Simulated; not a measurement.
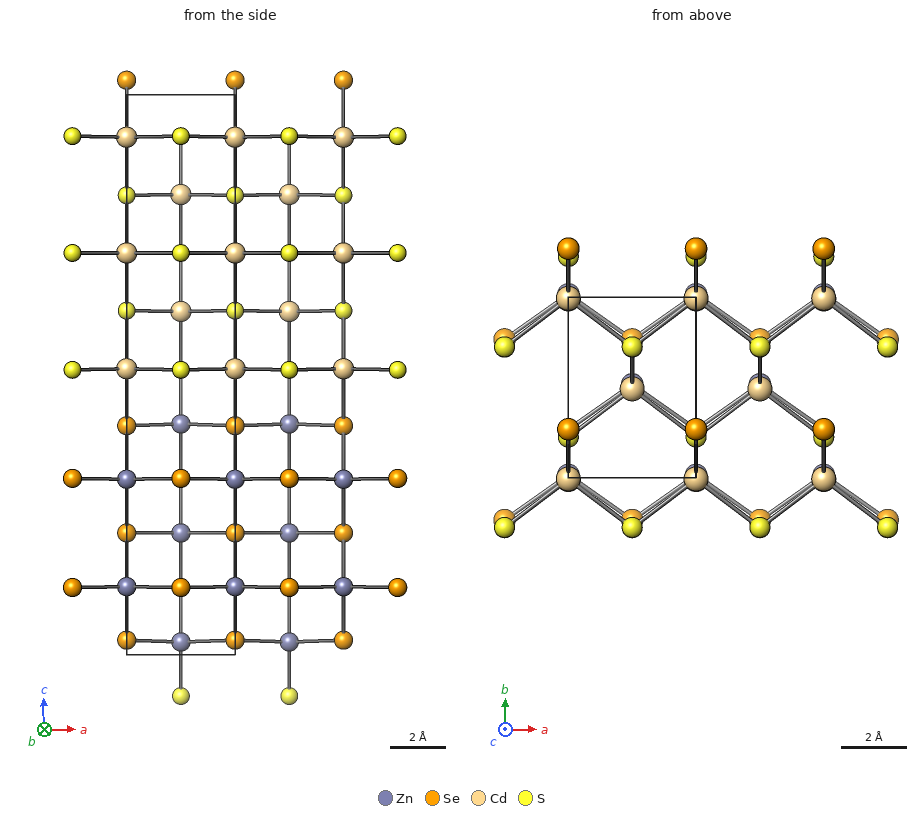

A ball-and-stick picture of a periodic stack of two materials, seen from the side and from above; the box is the simulation cell in a reduced setting, and 2×1 cells are drawn in the plane (a layer on the cell's face shows at both ends).

Q: Identify both sides of the interface and their planes.

A: ZnSe (1 1 0) (F-43m, 10 atoms) and CdS (1 1 0) (F-43m, 10 atoms).

Q: Give the in-plane cell and the period of the stack.

A: The in-plane vectors are 3.98 and 5.63 Å long, those of ZnSe, to which CdS is strained; the stack repeats after 20.6 Å.

The atoms and the stacking vector were relaxed with DFT PBEsol, scalar-relativistic, plane waves, PAW, the in-plane cell held. The two parents, named as they started, are listed structures, not always the stable forms, and thin layers can change their stacking on relaxation.

Timing: a run of the PBEsol cell relaxation behind this (20 atoms in its input) took 8.8 min of wall time on 2 threads of Intel Xeon Platinum 8259CL (Skylake/Cascade Lake), with a peak memory of 1.7 GiB. The host was shared, and the program was a development build.
